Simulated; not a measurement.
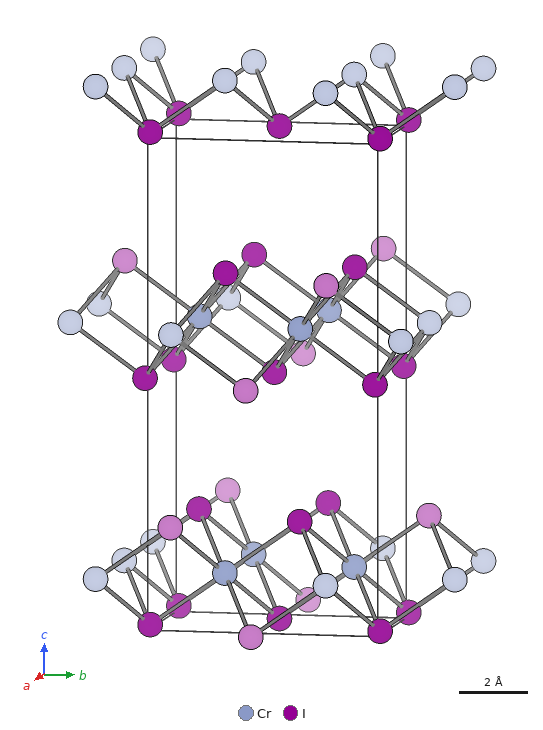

We look at a ball-and-stick model of the crystal slightly off an axis. The parallelepiped is the conventional unit cell. Every bond is drawn to its end, so some atoms lie outside the box, in fainter colours. Cell: a = 4.17 Å, b = 7.01 Å, c = 14.83 Å, α = 90.00°, β = 90.00°, γ = 90.00°.

The structure was taken from a structure as deposited in the Crystallography Open Database. Earlier steps of the study, as a rule a relaxation of our own, may have changed the cell and positions, so they can lie some per cent off the listed ones. The program was used for an electronic-structure calculation on it.

**Summary of the structure:**

The solid is CrI₂. The lattice is base-centred orthorhombic and the space group Cmc2_1 (No. 36). Content of the cell: 4 Cr, 8 I (Z = 4). Each Cr has six I in an octahedral arrangement at about 2.8 to 2.9 Å. Each I atom has three Cr in a trigonal pyramidal arrangement at about 2.8 to 2.9 Å around it. The contacts within bonding distance build CrI2 layers parallel to (001).

Setup: DFT HSE06, scalar-relativistic, plane waves, PAW; a basis cut at 420 eV, k-points about 0.29 Å⁻¹ apart, Gaussian smearing of 0.05 eV, collinear spins.

**Which atoms carry magnetic moments in this run, and how do they order?**

The state reached is ferromagnetic. Sizes: Cr 3.7 μB; net moment 8.0 μB in the run's cell of 6 atoms.

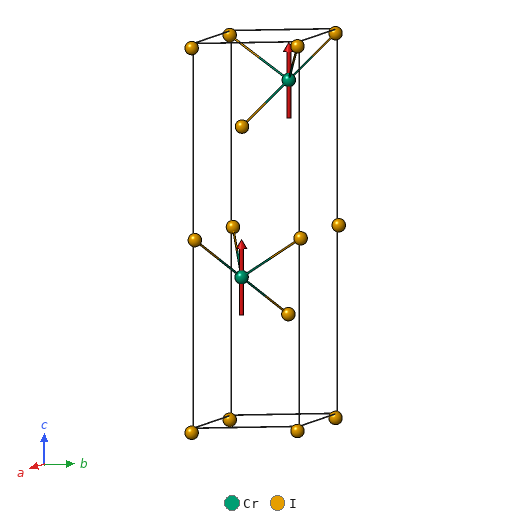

Site moments above 0.25 μB as arrows, small induced ones on non-metal atoms left out (red along the largest or up, blue against, purple across). The run's cell of 6 atoms is drawn, so axes and origin can differ from the first picture.

**What is the band gap, if any?**

A semiconductor at this level, with a gap of 1.46 eV on the k-mesh.

**Is this an equilibrium geometry for the method given?**

No. The largest force is 0.26 eV/Å, on I. The pressure is 0.5 GPa. The stress isn't hydrostatic: its largest component is 1.5 GPa in size.

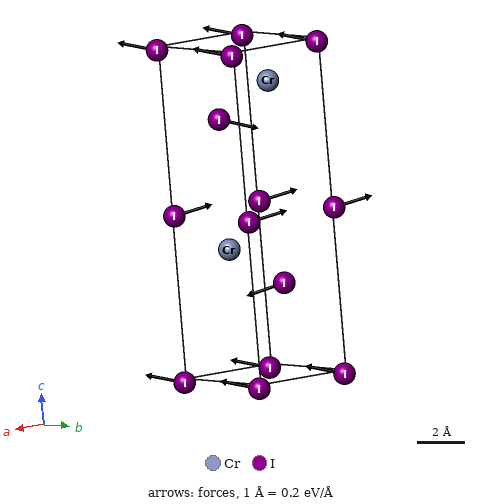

The forces as arrows. The run's cell of 6 atoms is drawn, so axes and origin can differ from the first picture.

Run time: the HSE06 single point behind this (6 atoms in its input) took 3.9 min (wall time) on 4 threads of Intel Xeon 6975P-C (Granite Rapids), with a peak memory of 5.6 GiB. Command: `dft run input.yaml --threads 4 --pin off --max-ram 7168MiB --backend cpu --events-out ev --progress --plain --runs-dir out`. The host was shared, so the time is rough. The program was a development build.
